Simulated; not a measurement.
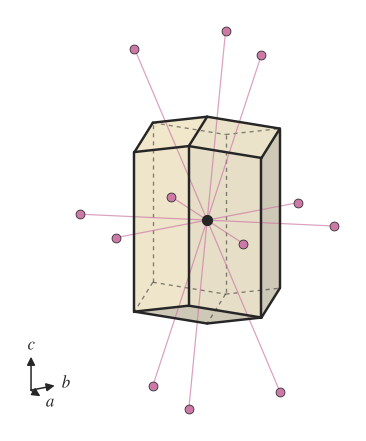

The Wigner–Seitz cell of the crystal's lattice, with lines to the lattice points that define its faces. Crystal: C, the input geometry of an electronic-structure calculation (not necessarily at equilibrium). The drawing is computed from the coordinates (standard cell, symmetry found to 0.002 Å).

a = 2.456 Å, b = 2.456 Å, c = 10.041 Å, α = 90.00°, β = 90.00°, γ = 120.00°; lattice centring R.

What is the cell's combinatorial type?

Answer. A rhombic dodecahedron: 12 faces (12 with 4 edges), 24 edges, 14 vertices. Its volume is that of the primitive cell, 17.5 Å³.

Which lattice vectors do the faces bisect?

Answer.
```csv
example,length (Å),faces,edges of each,area (Å²)
a + b,2.46,6,4,4.3
2/3 a + 1/3 b + 1/3 c,3.63,6,4,1.9
```

Time and hardware: the run behind this (2 atoms in its input) took 0.4 s of wall time on 2 threads of Intel Xeon 6975P-C (Granite Rapids), with a peak memory of 0.33 GiB. The host was shared, and the program was a development build.
